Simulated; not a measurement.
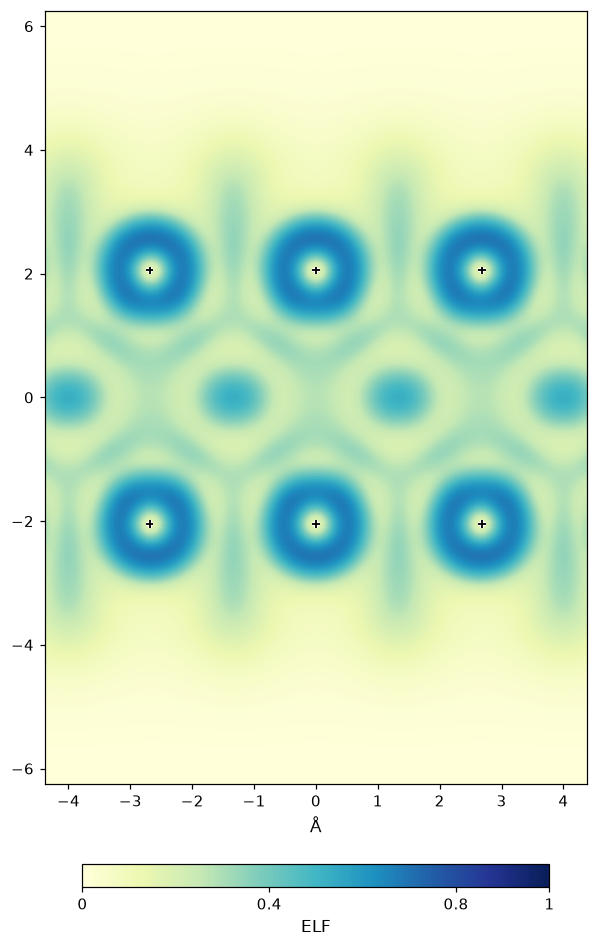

The electron localisation function on a plane through atoms (crosses mark nuclei in the plane).

Method: DFT PBEsol, scalar-relativistic, plane waves, PAW.

Candidates:
A. MoS$_{3}$ (slab), a = 3.14 Å, b = 3.14 Å, c = 48.73 Å, α = 90.00°, β = 90.00°, γ = 120.00°. Computed without spin polarisation.
B. Ru (slab), a = 2.69 Å, b = 2.69 Å, c = 21.25 Å, α = 90.00°, β = 90.00°, γ = 120.00°. Computed without spin polarisation.
C. ZrN (slab), a = 3.22 Å, b = 3.22 Å, c = 26.83 Å, α = 90.00°, β = 90.00°, γ = 120.00°. Computed without spin polarisation.

Which system is this?

Answer. Candidate B: Ru on the (11̄0) plane of the calculation cell, a cut from vacuum to vacuum, which holds Ru. Ru–Ru (2.69 Å): the ELF is about 0.30 at the midpoint.

Run times: 3 timed runs behind this (PBEsol relaxation; inputs of 3 to 10 atoms) needed 22 to 71 s of wall time each, on one thread of AMD EPYC 7R43 (Zen 3) or AMD EPYC 9R45 (Zen 5). The hosts were shared, so the times are rough. The program was a development build.
